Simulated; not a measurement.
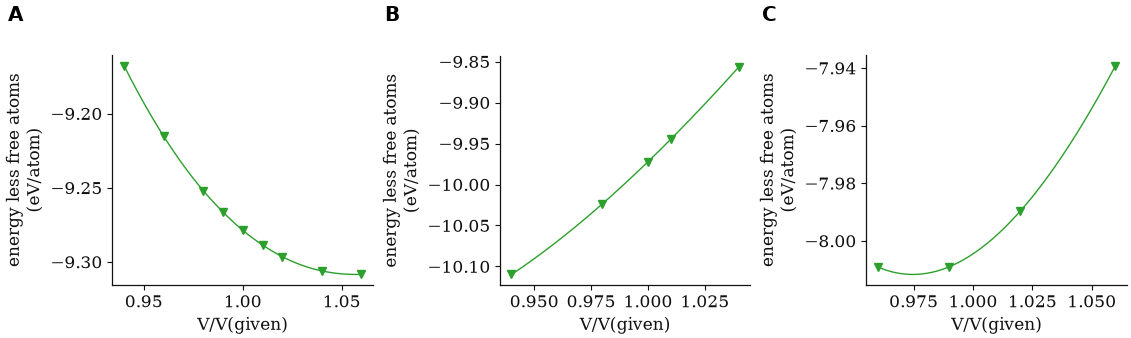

Each panel shows the energy less free atoms against V/V(given) for one of these solids: B₂W, P6/mmm (No. 191), 8.0 Å³/atom; LuPt₃, Pm-3m (No. 221), 16.3 Å³/atom; Nb₃Si, Pm-3m (No. 221), 18.8 Å³/atom.

How it was computed, with an electronic-structure code: periodic Kohn-Sham DFT of a crystal at fixed atoms, scaled to the stated factor times the given cell; pressure positive in compression, energy less spherical unpolarised free atoms. Level: LDA.

Match the panels to the solids.

A is B₂W (energy less free atoms from −9.3084 eV/atom to −9.1677 eV/atom); B is Nb₃Si (energy less free atoms from −10.1098 eV/atom to −9.8564 eV/atom); C is LuPt₃ (energy less free atoms from −8.0091 eV/atom to −7.9392 eV/atom).

For B₂W, limits of the calculation: no spin-orbit coupling on heavy atoms; the atomic fractions, and in a volume scan the shape, are frozen while scaling, which makes layered, chain and framework solids too stiff.

For LuPt₃, limits of the calculation: no spin-orbit coupling on heavy atoms.

For Nb₃Si, limits of the calculation: the volumes run don't bracket the minimum of the energy, so any equilibrium value is extrapolated.

Timing: 18 timed runs behind this (inputs of 3 to 4 atoms) needed 47 s to 2.3 min of wall time each (median 60 s), on one thread of Arm Neoverse V1 or Arm Neoverse V2. Launch command: `dft run input.yaml --threads 1 --pin off --max-ram 4096MiB --backend cpu --events-out ev --progress --plain --runs-dir out`. The hosts were shared with other jobs. The program was a development build.
